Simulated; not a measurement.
The coordinates of a crystal:

```cif
data_structure
_symmetry_space_group_name_H-M 'P 1'
_symmetry_Int_Tables_number 1
_cell_length_a 2.5371
_cell_length_b 2.5371
_cell_length_c 7.3642
_cell_angle_alpha 90.000
_cell_angle_beta 90.000
_cell_angle_gamma 120.000
_cell_volume 41.05
loop_
_atom_site_label
_atom_site_type_symbol
_atom_site_fract_x
_atom_site_fract_y
_atom_site_fract_z
_atom_site_occupancy
B1 B 0.00000 0.00000 0.50000 1
B2 B 0.33333 0.66667 0.00000 1
N1 N 0.00000 0.00000 0.00000 1
N2 N 0.66667 0.33333 0.50000 1
```

Work out the structure from the coordinates.

The material is BN. Symmetry: P-6m2 (No. 187), primitive hexagonal lattice. The cell has 4 atoms, namely 2 B, 2 N. Each B has three N in a trigonal planar arrangement at 1.46 Å. N is linked to three B in a trigonal planar arrangement at 1.46 Å. The contacts within bonding distance build BN layers parallel to (001).

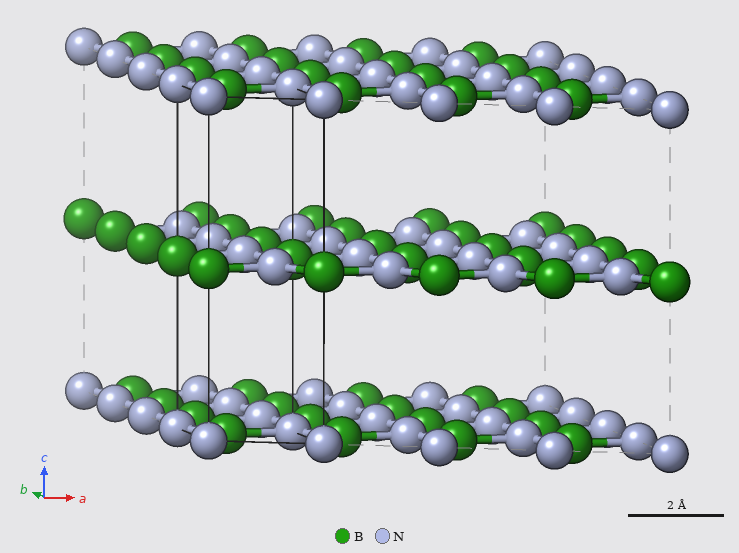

The image is a ball-and-stick drawing of a crystal, viewed slightly off an axis. The structure is repeated 4×4×1 times; solid lines mark one conventional unit cell.

The structure comes from a structure as deposited in the Crystallography Open Database. The cell was then strained or its atoms displaced on purpose. A calculation with the program used it as input.

At this level of theory the cell isn't at rest (stretched, at -6 GPa), so its distances can differ from those at equilibrium, the more so the softer the solid.

Run time: the PBE single point behind this (4 atoms in its input) needed 1.9 s on one thread (processor not recorded). The command was `dft run input.yaml --threads 1 --pin off --max-ram 1331MiB --backend cpu --events-out ev --progress --plain --runs-dir out`. The program was a development build.
